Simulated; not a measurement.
A periodic structure is given below.

```yaml
crystal:
  lattice:
    - [5.67470, 0.00000, 0.00000]
    - [0.00000, 5.67470, 0.00000]
    - [0.00000, 0.00000, 8.77307]
  atoms:
    - { symbol: Cu, position: [0.00000, 0.00000, 0.00000] }
    - { symbol: O, position: [0.24400, 0.26300, 0.00000] }
    - { symbol: O, position: [0.26300, 0.75600, 0.00000] }
    - { symbol: O, position: [0.75600, 0.73700, 0.00000] }
    - { symbol: O, position: [0.73700, 0.24400, 0.00000] }
    - { symbol: Te, position: [0.50000, 0.50000, 0.00000] }
    - { symbol: O, position: [0.50000, 0.50000, 0.21900] }
    - { symbol: O, position: [0.00000, 0.00000, 0.28100] }
    - { symbol: Ba, position: [0.00000, 0.50000, 0.25000] }
    - { symbol: Ba, position: [0.50000, 0.00000, 0.25000] }
    - { symbol: Cu, position: [0.50000, 0.50000, 0.50000] }
    - { symbol: O, position: [0.74400, 0.76300, 0.50000] }
    - { symbol: O, position: [0.76300, 0.25600, 0.50000] }
    - { symbol: O, position: [0.25600, 0.23700, 0.50000] }
    - { symbol: O, position: [0.23700, 0.74400, 0.50000] }
    - { symbol: Te, position: [0.00000, 0.00000, 0.50000] }
    - { symbol: O, position: [0.00000, 0.00000, 0.71900] }
    - { symbol: O, position: [0.50000, 0.50000, 0.78100] }
    - { symbol: Ba, position: [0.50000, 0.00000, 0.75000] }
    - { symbol: Ba, position: [0.00000, 0.50000, 0.75000] }
```

Give a crystallographic description of this input.

Answer. Its composition is Ba2CuTeO6. Its lattice is body-centred tetragonal, its space group I4/m (No. 87). Counting shared atoms by their share gives 4 Ba, 2 Cu, 2 Te, 12 O, or 20 atoms. Taking every contact within bonding distance, one finds Ba 12, Cu 6, Te 6 and O 6.

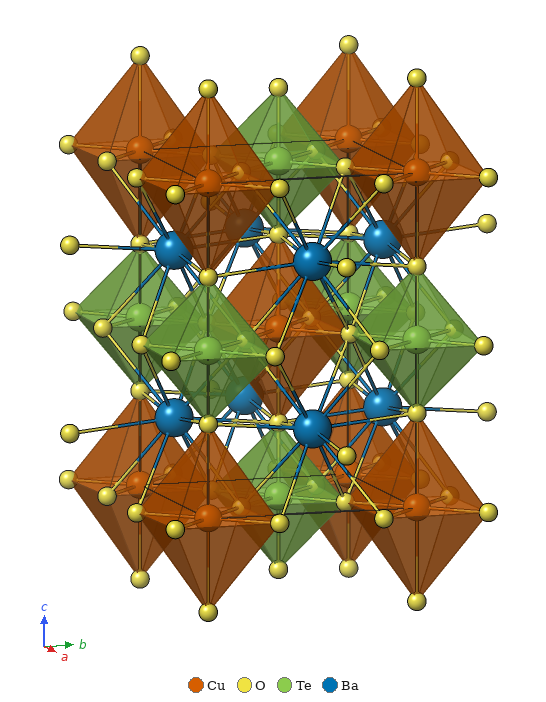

Structure drawing (polyhedral), viewed slightly off an axis. The conventional unit cell is drawn as a box. A few atoms beyond the faces are included. Colours: barium blue, copper orange, tellurium green, oxygen yellow.

This is a structure as deposited in the Crystallography Open Database, scaled to 104.6 % of the listed volume, not relaxed. The program was used for an electronic-structure calculation on it.

Run time: the run behind this (10 atoms in its input) needed 1.8 min of wall time on one thread (processor not recorded). The program was a development build.
